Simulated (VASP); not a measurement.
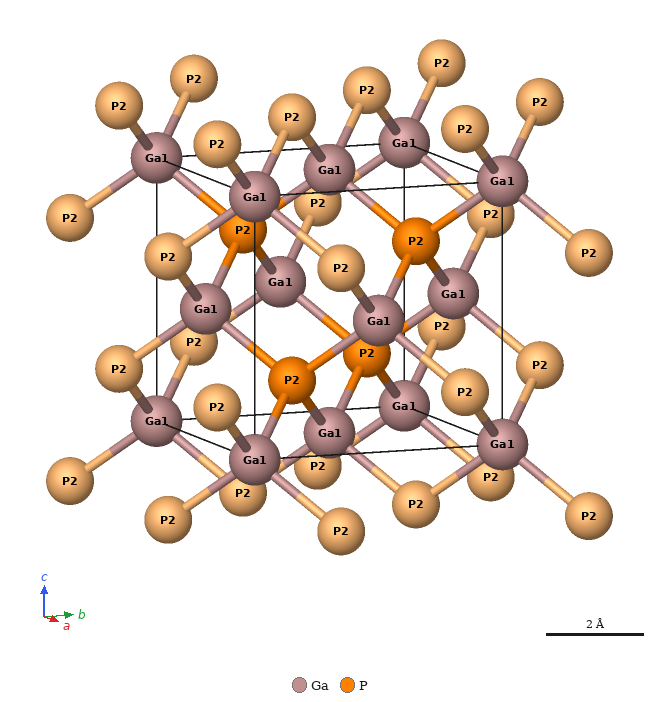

Figure 1. The structure as given in the input (ball-and-stick view of the cell 4 times as large as that of the calculation, set on its symmetry axes, seen slightly off an axis; neighbours outside the cell are drawn fainter; atoms are numbered from 1 in the order of the input). Near neighbours in the crystal (not all of them lie inside the picture): Ga has 4 P at 2.40 Å; P has 4 Ga at 2.40 Å.

# Geometry relaxation of GaP

The run: geometry relaxation of GaP (2 atoms in the cell). Method and program: Kohn-Sham DFT of a periodic cell, PBEsol, VASP PAW PBE potentials, recommended, no spin polarisation (VASP 6.6.1).

The structure derives from an entry of the Crystallography Open Database.

OSZICAR:
```
N       E                     dE             d eps       ncg     rms          rms(c)
DAV:   1     0.801720090012E+02    0.80172E+02   -0.10080E+04   786   0.213E+03
DAV:   2    -0.353007770585E+01   -0.83702E+02   -0.80372E+02   804   0.339E+02
DAV:   3    -0.100300696154E+02   -0.65000E+01   -0.64669E+01   949   0.773E+01
DAV:   4    -0.101499293384E+02   -0.11986E+00   -0.11979E+00   925   0.113E+01
DAV:   5    -0.101529010233E+02   -0.29717E-02   -0.29714E-02   940   0.150E+00    0.388E+00
DAV:   6    -0.992260516376E+01    0.23030E+00   -0.42993E-01  1167   0.132E+01    0.243E+00
DAV:   7    -0.988963099800E+01    0.32974E-01   -0.86560E-02   989   0.245E+00    0.930E-01
DAV:   8    -0.988688811440E+01    0.27429E-02   -0.12068E-02   902   0.154E+00    0.128E-01
DAV:   9    -0.988705595389E+01   -0.16784E-03   -0.10583E-03  1133   0.548E-01    0.658E-02
DAV:  10    -0.988708558795E+01   -0.29634E-04   -0.57267E-05   890   0.778E-02    0.285E-02
DAV:  11    -0.988711493676E+01   -0.29349E-04   -0.32150E-05   854   0.662E-02    0.347E-03
DAV:  12    -0.988711488168E+01    0.55080E-07   -0.15295E-06   987   0.165E-02    0.268E-03
DAV:  13    -0.988711501094E+01   -0.12927E-06   -0.32618E-07   844   0.542E-03    0.108E-03
DAV:  14    -0.988711498890E+01    0.22042E-07   -0.12385E-08   497   0.172E-03
   1 F= -.98871150E+01 E0= -.98871150E+01  d E =-.988711E+01
```

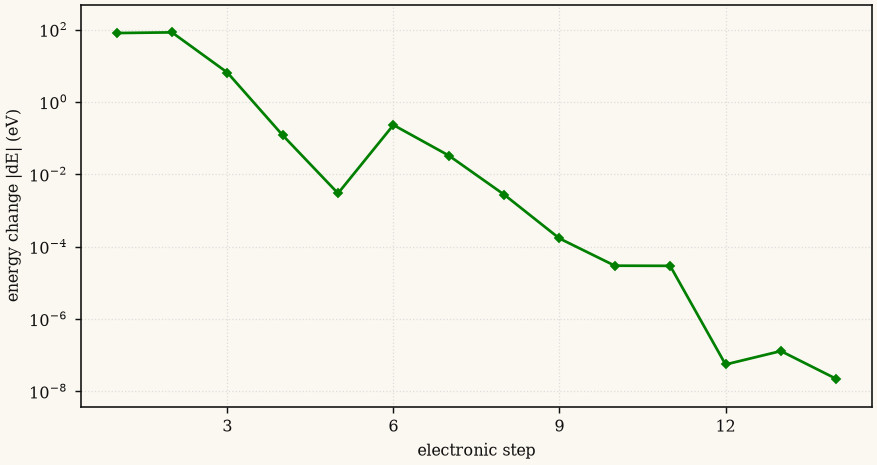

Figure 2. Convergence of the self-consistent field: energy change |dE| against the electronic step. It takes 14 electronic steps. The density is held fixed in the first few steps, and dE rises again when its update begins.

Parts of OUTCAR:
```
SYSTEM = GaP
   PREC = Accurate
   ENCUT = 600
   EDIFF = 1E-7
   ISMEAR = 0
   LREAL = .False.
   LASPH = .True.
   NELM = 80
   ISIF = 2
   GGA = PS
   IBRION = 2
   NSW = 40
   EDIFFG = -0.01

 ion  position               nearest neighbor table
   1  0.000  0.000  0.000-   2 2.40   2 2.40   2 2.40   2 2.40
   2  0.250  0.250  0.250-   1 2.40   1 2.40   1 2.40   1 2.40

  LATTYP: Found a face centered cubic cell.
 ALAT       =     5.5434642358

  Lattice vectors:

 A1 = (   0.0000000000,   2.7717321179,   2.7717321179)
 A2 = (   2.7717321179,   0.0000000000,   2.7717321179)
 A3 = (   2.7717321179,   2.7717321179,   0.0000000000)

Analysis of symmetry for initial positions (statically):
=====================================================================
 Subroutine PRICEL returns:
 Original cell was already a primitive cell.

 Routine SETGRP: Setting up the symmetry group for a
 face centered cubic supercell.

 Subroutine GETGRP returns: Found 24 space group operations
 (whereof 24 operations were pure point group operations)
 out of a pool of 48 trial point group operations.

The static configuration has the point symmetry T_d .

Analysis of symmetry for dynamics (positions and initial velocities):
=====================================================================
 Subroutine PRICEL returns:
 Original cell was already a primitive cell.

 Routine SETGRP: Setting up the symmetry group for a
 face centered cubic supercell.

 Subroutine GETGRP returns: Found 24 space group operations
 (whereof 24 operations were pure point group operations)
 out of a pool of 48 trial point group operations.

The dynamic configuration has the point symmetry T_d .

 Subroutine INISYM returns: Found 24 space group operations
 (whereof 24 operations are pure point group operations),
 and found     1 'primitive' translations

----------------------------------------------------------------------------------------

                                     Primitive cell

  volume of cell :      42.5877

  direct lattice vectors                    reciprocal lattice vectors
     0.000000000  2.771732118  2.771732118    -0.180392613  0.180392613  0.180392613
     2.771732118  0.000000000  2.771732118     0.180392613 -0.180392613  0.180392613
     2.771732118  2.771732118  0.000000000     0.180392613  0.180392613 -0.180392613

  length of vectors
     3.919821152  3.919821152  3.919821152     0.312449171  0.312449171  0.312449171

  position of ions in fractional coordinates (direct lattice)
     0.000000000  0.000000000  0.000000000
     0.250000000  0.250000000  0.250000000

  ion indices of the primitive-cell ions
   primitive index   ion index
                 1           1
                 2           2

----------------------------------------------------------------------------------------

 KPOINTS: regular mesh

Automatic generation of k-mesh.
 Grid dimensions read from file:
 generate k-points for:    8    8    8

 Generating k-lattice:

  Cartesian coordinates                     Fractional coordinates (reciprocal lattice)
    -0.022549077  0.022549077  0.022549077     0.125000000  0.000000000  0.000000000
     0.022549077 -0.022549077  0.022549077     0.000000000  0.125000000  0.000000000
     0.022549077  0.022549077 -0.022549077     0.000000000  0.000000000  0.125000000

  Length of vectors
     0.039056146  0.039056146  0.039056146

  Shift w.r.t. Gamma in fractional coordinates (k-lattice)
     0.000000000  0.000000000  0.000000000

 Subroutine IBZKPT returns following result:
 ===========================================

 Found     29 irreducible k-points:

 Following reciprocal coordinates:
            Coordinates               Weight
  0.000000  0.000000  0.000000      1.000000
  0.125000  0.000000  0.000000      8.000000
  0.250000  0.000000  0.000000      8.000000
  0.375000  0.000000  0.000000      8.000000
  0.500000  0.000000  0.000000      4.000000
  0.125000  0.125000  0.000000      6.000000
  0.250000  0.125000  0.000000     24.000000
  0.375000  0.125000  0.000000     24.000000
  0.500000  0.125000  0.000000     24.000000
 -0.375000  0.125000  0.000000     24.000000
 -0.250000  0.125000  0.000000     24.000000
 -0.125000  0.125000  0.000000     12.000000
  0.250000  0.250000  0.000000      6.000000
  0.375000  0.250000  0.000000     24.000000
  0.500000  0.250000  0.000000     24.000000
 -0.375000  0.250000  0.000000     24.000000
 -0.250000  0.250000  0.000000     12.000000
  0.375000  0.375000  0.000000      6.000000
  0.500000  0.375000  0.000000     24.000000
 -0.375000  0.375000  0.000000     12.000000
  0.500000  0.500000  0.000000      3.000000
  0.375000  0.250000  0.125000     24.000000
  0.500000  0.250000  0.125000     48.000000
 -0.375000  0.250000  0.125000     24.000000
 [... further k-points ...]
   k-points           NKPTS =     29   k-points in BZ     NKDIM =     29   number of bands    NBANDS=     13
   number of dos      NEDOS =    301   number of ions     NIONS =      2
   total plane-waves  NPLWV =  32768
   dimension x,y,z NGX =    32 NGY =   32 NGZ =   32
   dimension x,y,z NGXF=    64 NGYF=   64 NGZF=   64
   ions per type =               1   1
   NGX,Y,Z   is equivalent  to a cutoff of  13.57, 13.57, 13.57 a.u.
   NGXF,Y,Z  is equivalent  to a cutoff of  27.14, 27.14, 27.14 a.u.
 SYSTEM =  GaP
   PREC   = accura    normal or accurate (medium, high low for compatibility)
   ISTART =      0    job   : 0-new  1-cont  2-samecut
   ICHARG =      2    charge: 1-file 2-atom 10-const
   ISPIN  =      1    spin polarized calculation?
   LNONCOLLINEAR =      F non collinear calculations
   LSORBIT =      F    spin-orbit coupling
   LASPH  =      T    aspherical Exc in radial PAW
   ENCUT  =  600.0 eV  44.10 Ry    6.64 a.u.   7.83  7.83  7.83*2*pi/ulx,y,z
   NELM   =     80;   NELMIN=  2; NELMDL= -5     # of ELM steps
   EDIFF  = 0.1E-06   stopping-criterion for ELM
   LREAL  =      F    real-space projection
   EDIFFG = -.1E-01   stopping-criterion for IOM
   NSW    =     40    number of steps for IOM
   IBRION =      2    ionic relax: 0-MD 1-quasi-New 2-CG
   NFREE  =      1    steps in history (QN), initial steepest desc. (CG)
   ISIF   =      2    stress and relaxation
   ISYM   =      2    0-nonsym 1-usesym 2-fastsym
   POTIM  = 0.5000    time-step for ionic-motion
   TEBEG  =    0.0;   TEEND  =   0.0 temperature during run
   PSTRESS=    0.0 pullay stress
   NELECT =      18.0000    total number of electrons
   NUPDOWN=      -1.0000    fix difference up-down
   EMIN   =  10.00;   EMAX   =-10.00  energy-range for DOS
   EFERMI =   0.00;   METHOD = LEGACY
   ISMEAR =     0;   SIGMA  =   0.03  broadening in eV -4-tet -1-fermi 0-gaus
   EFERMI_NEDOS =   21; number of points for ismear=-14 and -15
   IALGO  =     38    algorithm
   IMIX   =      4    mixing-type and parameters
     AMIX     =   0.40;   BMIX     =  1.00
     AMIX_MAG =   1.60;   BMIX_MAG =  1.00
  volume/ion in A,a.u.               =      21.29       143.70
  Fermi-wavevector in a.u.,A,eV,Ry     =   1.228583  2.321685 20.536846  1.509416
  Thomas-Fermi vector in A             =   2.363503
   LORBIT       =      0    0 simple, 1 ext, 2 COOP (PROOUT), +10 PAW based schemes
   GGA     = PS    functional components
   LHFCALC =     F    Hartree Fock is set to
   AEXX    =    0.0000 exact exchange contribution
   IVDW    =     0    specifies the selected vdW correction
   LEPSILON=     F    determine dielectric tensor
   LRPA    =     F    only Hartree local field effects (RPA)
 conjugate gradient relaxation of ions
 non-spin polarized calculation
 Gauss-broadening in eV      SIGMA  =   0.03
  energy-cutoff  :      600.00
  volume of cell :       42.59
 maximum number of plane-waves:      1433
   NGX = 15   NGY = 15   NGZ = 15

 number of electron      17.9999992 magnetization

 Free energy of the ion-electron system (eV)
  ---------------------------------------------------
  ext. energy  EPLUGINS =         0.00000000
  ---------------------------------------------------
  free energy    TOTEN  =        -9.88711499 eV

  energy without entropy =       -9.88711499  energy(sigma->0) =       -9.88711499

 E-fermi :   4.2301     XC(G=0):  -9.7933     alpha+bet :-10.3347

 val. band max:        4.0643881389   @ k =   0.0000   0.0000   0.0000
 cond. band min:       5.4036577290   @ k =   0.0000   0.0000   0.0000
 fundamental gap:      1.3392695901
 Fermi energy:         4.2300699436

 k-point     1 :       0.0000    0.0000    0.0000
  band No.  band energies     occupation
      1     -10.3980      2.00000
      2     -10.3980      2.00000
      3     -10.3980      2.00000
      4     -10.3120      2.00000
      5     -10.3120      2.00000
      6      -8.0873      2.00000
      7       4.0644      2.00000
      8       4.0644      2.00000
      9       4.0644      2.00000
     10       5.4037      0.00000
     11       7.8997      0.00000
     12       7.8997      0.00000
     13       7.8997      0.00000

 k-point     2 :       0.1250    0.0000    0.0000
  band No.  band energies     occupation
      1     -10.4088      2.00000
      2     -10.3940      2.00000
      3     -10.3940      2.00000
      4     -10.3120      2.00000
      5     -10.3120      2.00000
      6      -7.8970      2.00000
      7       2.4123      2.00000
      8       3.8490      2.00000
      9       3.8490      2.00000
     10       6.1695      0.00000
     11       8.2311      0.00000
     12       8.2311      0.00000
     13       8.3552      0.00000

 k-point     3 :       0.2500    0.0000    0.0000
  band No.  band energies     occupation
      1     -10.4332      2.00000
      2     -10.3854      2.00000
      3     -10.3854      2.00000
      4     -10.3109      2.00000
      5     -10.3109      2.00000
      6      -7.3574      2.00000
      7       0.2563      2.00000
      8       3.4402      2.00000
      9       3.4402      2.00000
     10       5.9632      0.00000
     11       8.7216      0.00000
     12       8.7216      0.00000
     13      10.0713      0.00000

 k-point     4 :       0.3750    0.0000    0.0000
  band No.  band energies     occupation
      1     -10.4558      2.00000
      2     -10.3788      2.00000
      3     -10.3788      2.00000
      4     -10.3078      2.00000
      5     -10.3078      2.00000
      6      -6.6098      2.00000
      7      -1.5407      2.00000
      8       3.1221      2.00000
      9       3.1221      2.00000
     10       5.6232      0.00000
     11       8.7838      0.00000
     12       8.7838      0.00000
     13      11.7338      0.00000

 k-point     5 :       0.5000    0.0000    0.0000
  band No.  band energies     occupation
      1     -10.4647      2.00000
      2     -10.3768      2.00000
      3     -10.3768      2.00000
      4     -10.3058      2.00000
      5     -10.3058      2.00000
      6      -6.1595      2.00000
      7      -2.3509      2.00000
      8       3.0075      2.00000
      9       3.0075      2.00000
     10       5.4968      0.00000
     11       8.7228      0.00000
     12       8.7229      0.00000
     13      12.0533      0.00000

 [... the levels of 18 k-points are left out ...]

 k-point    24 :      -0.3750    0.2500    0.1250
  band No.  band energies     occupation
      1     -10.4710      2.00000
      2     -10.3717      2.00000
      3     -10.3613      2.00000
      4     -10.3162      2.00000
      5     -10.3058      2.00000
      6      -5.7780      2.00000
      7      -2.1698      2.00000
      8       1.0037      2.00000
      9       2.2360      2.00000
     10       7.3072      0.00000
     11       8.2824      0.00000
     12      10.3250      0.00000
     13      11.7361      0.00000

 [... further k-points ...]

------------------------ aborting loop because EDIFF is reached ----------------------------------------

  FORCE on cell =-STRESS in cart. coord.  units (eV):
  Direction    XX          YY          ZZ          XY          YZ          ZX
  --------------------------------------------------------------------------------------
  -------------------------------------------------------------------------------------
  Total       -1.1514862     -1.1514862     -1.1514862      0.0000000      0.0000000      0.0000000
  in kB      -43.3197122    -43.3197122    -43.3197122      0.0000000      0.0000000      0.0000000
  external PRESSURE =     -43.3197122 kB  Pullay stress =       0.0000000 kB

 VOLUME and BASIS-vectors are now :
 -----------------------------------------------------------------------------
  energy-cutoff  :      600.00
  volume of cell :       42.59
      direct lattice vectors                 reciprocal lattice vectors
     0.000000000  2.771732118  2.771732118    -0.180392613  0.180392613  0.180392613
     2.771732118  0.000000000  2.771732118     0.180392613 -0.180392613  0.180392613
     2.771732118  2.771732118  0.000000000     0.180392613  0.180392613 -0.180392613

 POSITION                                       TOTAL-FORCE (eV/Angst)
 -----------------------------------------------------------------------------------
      0.00000      0.00000      0.00000         0.000000     -0.000000      0.000000
      1.38587      1.38587      1.38587        -0.000000      0.000000     -0.000000
 -----------------------------------------------------------------------------------
    total drift:                                0.000001      0.000001      0.000000

  FREE ENERGIE OF THE ION-ELECTRON SYSTEM (eV)
  ---------------------------------------------------
  free  energy   TOTEN  =        -9.8871149889 eV

  energy  without entropy=       -9.8871149889  energy(sigma->0) =       -9.88711499

 reached required accuracy - stopping structural energy minimisation
```

CONTCAR:
```
GaP
   1.00000000000000
     0.0000000000000000    2.7717321179000001    2.7717321179000001
     2.7717321179000001    0.0000000000000000    2.7717321179000001
     2.7717321179000001    2.7717321179000001    0.0000000000000000
  Ga              P
     1     1
Direct
     0.0000000000000000    0.0000000000000000    0.0000000000000000
     0.2500000000000000    0.2500000000000000    0.2500000000000000

  0.00000000E+00  0.00000000E+00  0.00000000E+00
  0.00000000E+00  0.00000000E+00  0.00000000E+00
```

This output came from the following input.

INCAR:
```
SYSTEM = GaP
PREC = Accurate
ENCUT = 600
EDIFF = 1E-7
ISMEAR = 0
SIGMA = 0.03
LREAL = .False.
LASPH = .True.
NELM = 80
ALGO = Normal
ISIF = 2
LWAVE = .False.
LCHARG = .False.
GGA = PS
IBRION = 2
NSW = 40
EDIFFG = -0.01
```

KPOINTS:
```
regular mesh
0
Gamma
  8 8 8
  0 0 0
```

POSCAR:
```
GaP                                     
1.0
    0.0000000000      2.7717321179      2.7717321179
    2.7717321179      0.0000000000      2.7717321179
    2.7717321179      2.7717321179      0.0000000000
  Ga              P             
     1     1
Direct
     0.0000000000000000    0.0000000000000000    0.0000000000000000
     0.2500000000000000    0.2500000000000000    0.2500000000000000
```

Run as:
```bash
cat potpaw_PBE.64/Ga_d/POTCAR potpaw_PBE.64/P/POTCAR > POTCAR
mpirun -np 1 vasp_std > vasp.out
```

Summary:

```tsv
quantity	value
outcome	converged
space group (tolerance 0.01 Å)	F-43m (216)
electrons treated	18
free energy	−9.8871 eV
Fermi energy	4.230 eV
gap on the k-point mesh	1.34 eV
pressure	−4.33 GPa
final volume	42.59 Å³
largest force (length of the vector)	under 0.001 eV/Å
hardware	1 thread of AMD EPYC (Zen 5), 176 GiB of memory available, shared host
wall time	12 s
peak memory	0.15 GiB
```
